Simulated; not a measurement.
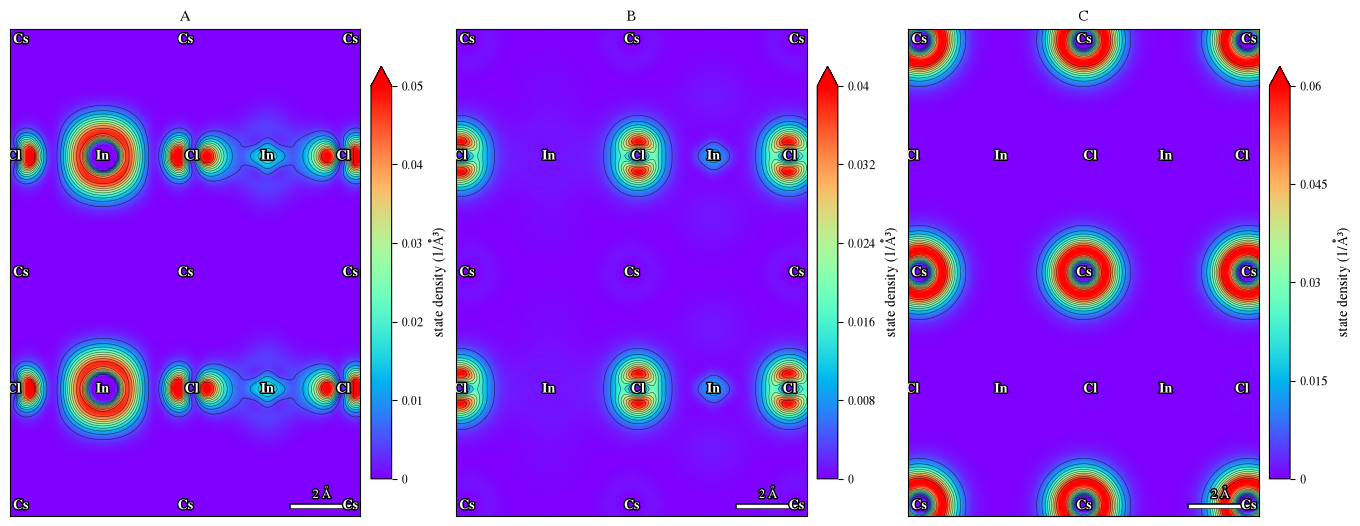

CsInCl₃: densities of the states in three energy windows, on the (101) plane of the conventional cell.

Space group Fm-3m; the calculation finds a residual pressure of about −2 GPa at this fixed cell. The cell comes from a database of computed structures, not from a measurement.

Level of theory: DFT LDA, scalar-relativistic, plane waves, PAW.

In a PAW calculation such maps are meaningful between the atoms, not at the nuclei.

The windows, about the valence-band maximum, are −7.65 to −7.47 eV, −3.5 to −1.8 eV and −0.6 to 0.0 eV. Which panel shows which?

Panel A: −0.6 to 0.0 eV, the top of the valence band, mainly In 5s (50 %) and Cl 3p (45 %).
Panel B: −3.5 to −1.8 eV, the middle third of the upper valence band, mainly Cl 3p (95 %).
Panel C: −7.65 to −7.47 eV, a separate group of bands, mainly Cs 5p (over 95 %).
The characters are Löwdin shares on a minimal set of atomic orbitals.

The run took 11 s on 2 threads of Arm Neoverse N1 (shared host), peak memory 0.61 GiB.
